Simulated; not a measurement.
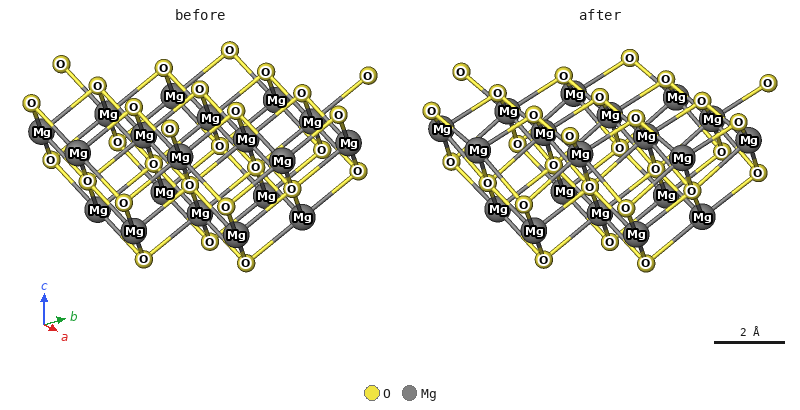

The structure of a slab of composition Mg5O6 (cut from the Fm-3m phase) before (left) and after (right) a relaxation, at one scale.

The picture is a ball-and-stick view of the atoms within 5.8 Å of the atom that moves most (axes of the 2 × 3 repeat of the cell, outlined in the plane, without the vacuum), seen slightly off an axis.

Case: (1 1 1) slab, atoms relaxed. The slab is the (1 1 1) face of MgO.

These are results of DFT PBE, scalar-relativistic, plane waves, PAW, not measurements. (plane-wave cutoff 420 eV; k-point mesh 9 × 9 × 1; occupations gaussian; smearing width 0.05 eV; no spin polarisation; dipole correction; atoms relaxed in a fixed cell; force threshold 0.02 eV/Å; at most 60 steps)

What changed between the two?

The largest moves relative to the structure's centre, 0.23 Å, are those of O atoms. By element the largest moves are O 0.23 Å, Mg 0.08 Å. The lattice vectors keep their values. Among the contacts that change: Mg–O 2.127 → 1.966 Å, Mg–O 2.127 → 2.206 Å, Mg–O 2.127 → 2.090 Å, Mg–O 2.127 → 2.140 Å. Bond angles that change, for instance: O–Mg–O 180.0° → 169.9°, Mg–O–Mg 90.0° → 99.8°, O–Mg–O 90.0° → 99.8°. The energy falls by 0.329 eV per cell of the calculation in 4 accepted moves (5 points after the start). Largest force component: 1.1 eV/Å at the start, 0.011 eV/Å at the end. 1 step only repeated the SCF at the same geometry.

The PBE relaxation behind this (11 atoms in its input) needed 1.9 min (wall time) on one thread of Arm Neoverse V2, with a peak memory of 0.44 GiB. Command: `dft run input.yaml --threads 1 --pin off --max-ram 2560MiB --backend cpu --events-out ev --progress --plain --runs-dir out`. The host was shared, and the program was a development build.
